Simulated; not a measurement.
System: PbClF, space group P4/nmm (No. 129).

Structure:
```xyz
6
Lattice="4.1060 0.0000 0.0000 0.0000 4.1060 0.0000 0.0000 0.0000 7.2300" Properties=species:S:1:pos:R:3 pbc="T T T"
Pb    2.0530    0.0000    5.7840
Pb    0.0000    2.0530    1.4460
Cl    2.0530    0.0000    2.5305
Cl    0.0000    2.0530    4.6995
F     2.0530    2.0530    0.0000
F     0.0000    0.0000    0.0000
```

Method: Born effective charges by linear response at the zone centre, in units of the proton charge, Cartesian axes of the given cell; plane-wave DFT, no spin polarisation. Level: PBE.

```csv
setting,value
k mesh,6×6×4
occupations,fixed
potentials,built-in PAW
wave cutoff,420 eV
density cutoff,1680 eV
program settings,"xc grid level 2, xc grid task field_response"
```

Describe the result: the mean Born effective charge of each atom. The cases: Pb 1; Pb 2; Cl 1; Cl 2; F 1; F 2.

Pb 1 and Pb 2 share the largest size, 3.60 e, and the charges add up to 0.00 e. Cl 1 and Cl 2 are equally anisotropic; for Cl 1: its diagonal components run from −1.95 to −1.36 e.

```json
{"atom": "Pb 1", "mean Born effective charge (e)": "3.60", "Born charge xx (e)": "3.753", "Born charge zz (e)": "3.298"}
{"atom": "Pb 2", "mean Born effective charge (e)": "3.60", "Born charge xx (e)": "3.753", "Born charge zz (e)": "3.298"}
{"atom": "Cl 1", "mean Born effective charge (e)": "-1.76", "Born charge xx (e)": "-1.953", "Born charge zz (e)": "-1.362"}
{"atom": "Cl 2", "mean Born effective charge (e)": "-1.76", "Born charge xx (e)": "-1.953", "Born charge zz (e)": "-1.362"}
{"atom": "F 1", "mean Born effective charge (e)": "-1.85", "Born charge xx (e)": "-1.800", "Born charge zz (e)": "-1.937"}
{"atom": "F 2", "mean Born effective charge (e)": "-1.85", "Born charge xx (e)": "-1.800", "Born charge zz (e)": "-1.937"}
```

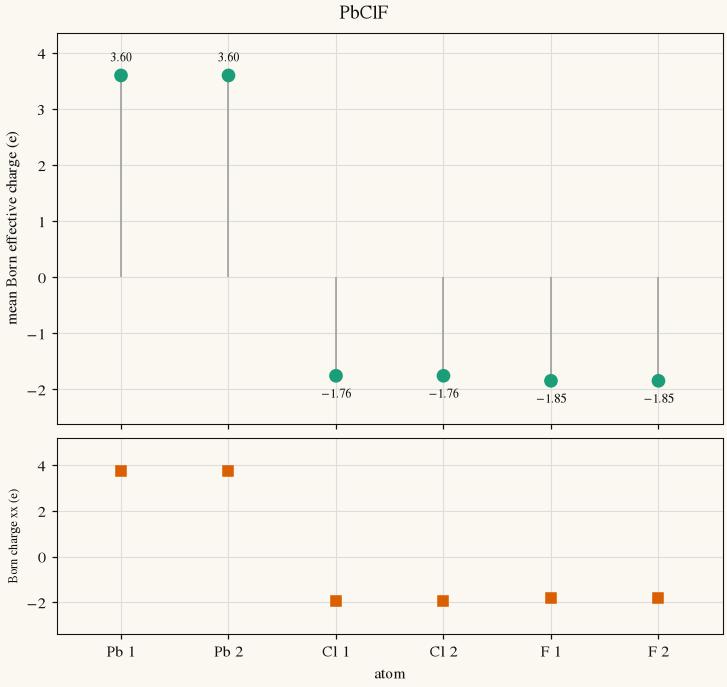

Limits of the calculation: spin-orbit coupling left out, heavy elements.

The run behind this (6 atoms in its input) took 3.2 min of wall time on 2 threads of Intel Xeon at 2.5 GHz (Skylake/Cascade Lake), with a peak memory of 1.2 GiB. Command: `dft run input.yaml --threads 2 --pin off --max-ram 5632MiB --backend cpu --events-out ev --progress --plain --runs-dir out`. The host was shared with other jobs. The program was a development build.
